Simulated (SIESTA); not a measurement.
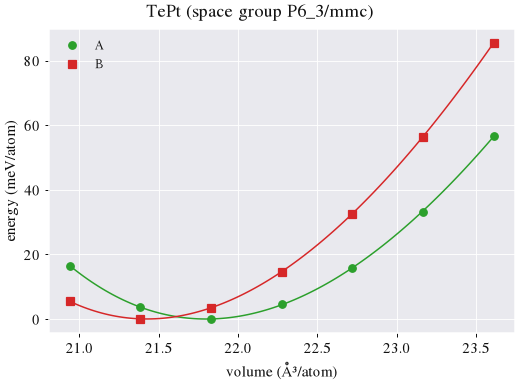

The plot gives the computed energy against volume, with one curve for each functional, for TePt (space group P6_3/mmc). The labels are replaced by letters. In alphabetical order the cases are: LDA; PBEsol.

Computed with SIESTA 5.4.2: DFT in numerical atomic orbitals with pseudopotentials, no spin polarisation; energies at scaled volumes of the given cell, shape and fractions fixed, counted from the fit's minimum, third-order Birch-Murnaghan fit. All runs: no spin polarisation.

k mesh 7×7×5; occupations Fermi–Dirac; smearing width 0.05 eV; potentials PseudoDojo 0.4 standard, converted to PSML, two zetas on semicore shells.

### Which letter stands for which functional?

A: PBEsol; B: LDA.

Limits of the calculation: mulliken charges of long orbitals; short basis over semicore shells; spin-orbit coupling left out, heavy elements; the atomic fractions, and in a volume scan the shape, are frozen while scaling, which makes layered, chain and framework solids too stiff.

Timing: 16 timed runs behind this (inputs of 4 atoms) needed 49 s to 7.4 min of wall time each (median 62 s), on one thread of AMD EPYC 9R45 (Zen 5) or Arm Neoverse V1. The hosts were shared, so the times are rough.
